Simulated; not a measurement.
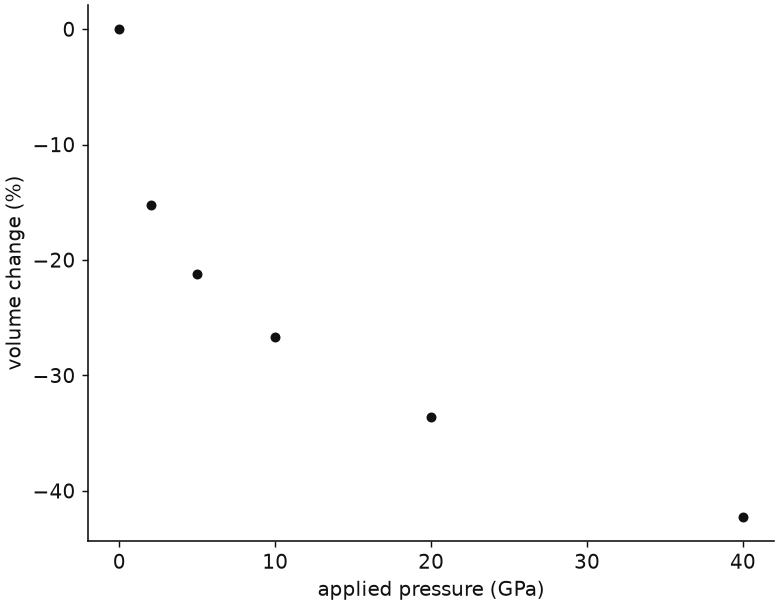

Plotted: volume change against applied pressure.

Calculation: volume, enthalpy and cell of a crystal along a series of hydrostatic pressures at zero temperature, keeping its symmetry; changes are against the given cell; the k mesh follows the cell and the gap; plane waves with PAW datasets, Γ-centred k mesh; energies extrapolated to zero smearing. Level: PBE, no spin polarisation.

**For which of these solids was it computed?**
A. TaN, Fm-3m (No. 225), 10.8 Å³/atom
B. ZrS₂, P-3m1 (No. 164), 26.5 Å³/atom
C. GaSb, F-43m (No. 216), 30.0 Å³/atom

B, ZrS₂: volume change from −42.23 % to 0.00 %. The others give: TaN, volume change from −16.71 % to 0.32 %; GaSb, volume change from −42.66 % to 2.32 %.

For GaSb, limits of the calculation: a crossing between the sampled k points may be missed; the gap is small or closes, and spin-orbit coupling could change it; far from the equilibrium volume.

For TaN, limits of the calculation: far from the equilibrium volume.

For ZrS₂, limits of the calculation: a crossing between the sampled k points may be missed; narrow smearing for a metal; weakly bound, no dispersion correction.

Timing: 22 timed runs behind this (inputs of 2 to 3 atoms) needed 1.4 to 79 s of wall time each (median 20 s), on 1 to 4 threads of various Arm Neoverse and Intel Xeon processors. Launch command of the longest: `dft run input.yaml --threads 1 --pin off --max-ram 2560MiB --backend cpu --events-out ev --progress --plain --runs-dir out`. The hosts were shared, and the program was a development build.
